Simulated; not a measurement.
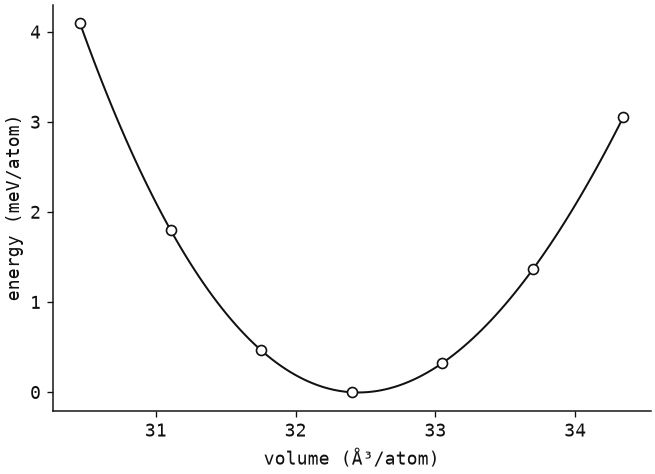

The picture above shows the energy against volume.

Computed with an electronic-structure code: plane-wave DFT, no spin polarisation; energies at scaled volumes of the given cell, shape and fractions fixed, counted from the fit's minimum, third-order Birch-Murnaghan fit. Level: r2SCAN.

For which of these solids was it computed?
A. CuAu₃, Pm-3m (No. 221)
B. CsH, Fm-3m (No. 225)
C. CuCl₂, I4/mmm (No. 139)

Answer. B, CsH: energy from 0.00 meV/atom to 4.09 meV/atom, V0 32.45 Å³/atom, B0 9.7 GPa. The others give: CuAu₃, energy from 0.00 meV/atom to 59.20 meV/atom, V0 16.09 Å³/atom, B0 154 GPa; CuCl₂, energy from 0.28 meV/atom to 15.59 meV/atom, V0 45.98 Å³/atom, B0 23.9 GPa.

For CuAu₃, limits of the calculation: spin-orbit coupling left out, heavy elements.

For CuCl₂, limits of the calculation: the atomic fractions, and in a volume scan the shape, are frozen while scaling, which makes layered, chain and framework solids too stiff.

Cost: 3 timed runs behind this (r2SCAN equation of state; inputs of 2 to 4 atoms) took 13 s to 3 min of wall time each, on 1 to 2 threads of Arm Neoverse V2 or Intel Xeon at 2.3 GHz. The hosts were shared with other jobs. The program was a development build.
